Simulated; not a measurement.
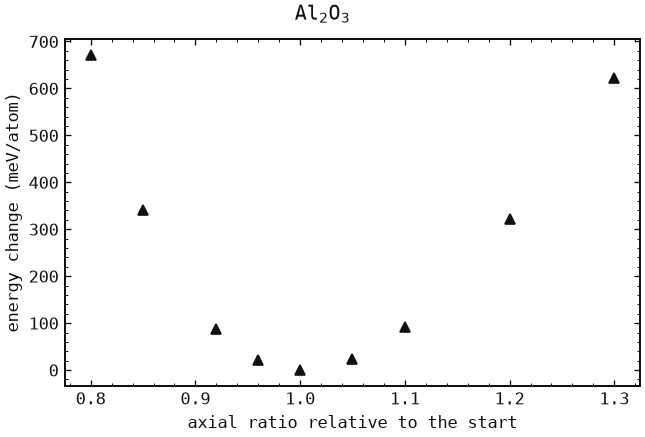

The picture above shows the energy change against relative axial ratio for Al₂O₃, space group P-3m1 (No. 164).

Structure:
```yaml
crystal:
  lattice:
    - [3.01748, 0.00000, 0.00000]
    - [-1.50874, 2.61322, 0.00000]
    - [0.00000, 0.00000, 7.57464]
  atoms:
    - { symbol: Al, position: [0.00000, 0.00000, 0.27795] }
    - { symbol: Al, position: [0.00000, 0.00000, 0.72205] }
    - { symbol: O, position: [0.33333, 0.66667, 0.19945] }
    - { symbol: O, position: [0.66667, 0.33333, 0.80055] }
    - { symbol: O, position: [0.00000, 0.00000, 0.50000] }
```

How it was computed, with an electronic-structure code: deformation of a crystal at fixed volume, lengths along the axis scaled against those across it, fractional coordinates fixed, by plane-wave density functional theory with PAW datasets, free energies less that of the undisturbed cell, pressure positive in compression; scalar-relativistic. Level: PBEsol, no spin polarisation.

- wave cutoff: 420 eV
- k mesh: 12×12×4
- occupations: Gaussian
- smearing width: 0.05 eV
- k shift: (0, 0, 0) (mesh steps)
- start: as given
- path: axial
- axis direction: (0, 0, 1) (Cartesian unit vector)

From this curve and the settings, what does the calculation give for the pressure and gap on the k mesh at the same points?

The pressure goes from 17.4 GPa at relative axial ratio 0.80 to 5.6 GPa at 1.30, not monotonically, with a low of −4.4 GPa at 1.05, and changes sign near 0.93 and 1.21. The gap on the k mesh is zero at relative axial ratio 1.30 and open elsewhere, at most 3.197 eV at 0.85.

```tsv
axial ratio relative to the start	pressure (GPa)	gap on the k mesh (eV)
0.80	17.4	2.831
0.85	8.3	3.197
0.92	0.4	3.004
0.96	-2.2	2.609
1.00	-3.7	2.198
1.05	-4.4	1.674
1.10	-4.0	1.143
1.20	-0.5	0.109
1.30	5.6	0.000
```

Note: gap closes along the scan on a mesh chosen for the insulator; reference crystal is not relaxed; the atomic fractions, and in a volume scan the shape, are frozen while scaling, which makes layered, chain and framework solids too stiff.

Timing: 9 of the runs behind this (PBEsol single point; inputs of 5 atoms) took 6.8 to 9.9 s of wall time each (median 7.6 s), on one thread of Intel Xeon at 2.5 GHz (Skylake/Cascade Lake). Launch command: `dft run input.yaml --threads 1 --pin off --max-ram 2560MiB --backend cpu --events-out ev --progress --plain --runs-dir out`. The hosts were shared, so the times are rough. The program was a development build.
